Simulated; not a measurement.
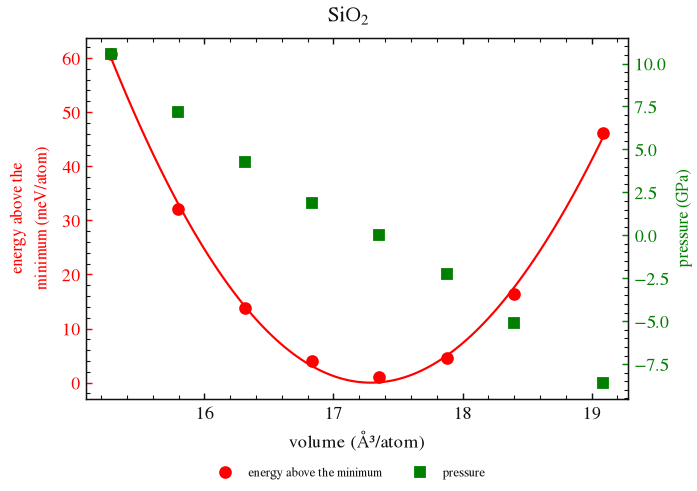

Plotted: energy above the minimum and pressure against volume for SiO₂, space group Pmma (No. 51).

Cell as given: a = 5.222 Å, b = 7.367 Å, c = 8.120 Å, α = 90.00°, β = 90.00°, γ = 90.00°; 18 atoms.

Calculation: third-order Birch-Murnaghan fit to density functional energies at scaled volumes of the given relaxed cell, shape and atoms relaxed at each volume (as far as symmetry leaves them free); energies count from the fitted minimum; plane waves with PAW datasets, Γ-centred k mesh. Level: LDA, no spin polarisation.

```json
{"setting": "wave cutoff", "value": "420 eV"}
{"setting": "k mesh", "value": "4×4×4"}
{"setting": "occupations", "value": "Gaussian"}
{"setting": "smearing width", "value": "0.02 eV"}
```

### What equilibrium volume and bulk modulus follow from the curve?

A third-order Birch–Murnaghan fit gives V0 = 17.29 Å³/atom, B0 = 81 GPa.

### What does the pressure do across the range?

It falls from 10.54 GPa at volume 15.273 Å³/atom to −8.58 GPa at 19.092 Å³/atom, and changes sign near 17.35 Å³/atom.

Limits of the calculation: poor fit; pressure derivative unusual.

Wall time of the runs with 18 atoms in the input, where recorded: LDA fixed-volume relaxation (7 runs), 1.9 to 3.2 min each; LDA cell relaxation, 3.3 min. They ran on 4 threads of Intel Xeon at 2.5 GHz (Skylake/Cascade Lake). Each time covers all that its run computed. The hosts were shared, so the times are rough. The program was a development build.
